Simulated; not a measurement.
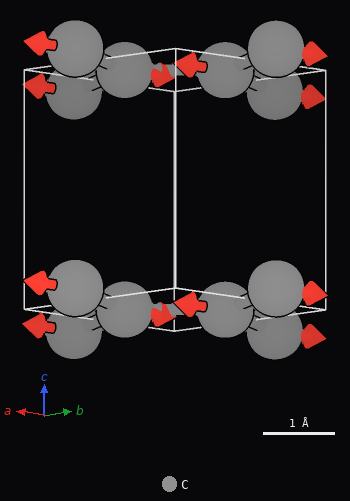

Lattice vibrations of crystalline C at 0.98 times its rest volume, space group P6/mmm (No. 191), at the zone centre. The optical levels lie at 872, 1566 (×2) cm⁻¹. One mode is drawn. Displacements are drawn as red arrows; their common scale and sign are arbitrary. Style: ball-and-stick. Shown: the cell of the calculation, from a free direction.

The calculation used an electronic-structure code, DFT PBE+D3(BJ), scalar-relativistic, plane waves, PAW. (plane-wave cutoff 420 eV; k-point mesh 18 × 18 × 12; occupations fermi dirac; smearing width 0.15 eV; no spin polarisation)

The frequencies depend somewhat on the k-mesh and the smearing.

Question: Which of these frequencies is the drawn mode's?

Answer: The level at 1566 cm⁻¹. This is the E₂g mode (doubly degenerate; one member of the set is drawn), the highest optical level, Raman-active by symmetry. All motion is along a; atoms of one kind move against one another, with no net shift of their sublattice; it stretches short C–C bonds (1.42 Å).

Cost: the PBE+D3(BJ) phonon run behind this took 10 s of wall time on one thread of Intel Xeon 6975P-C (Granite Rapids), with a peak memory of 0.6 GiB. The host was shared, so the time is rough. The program was a development build.
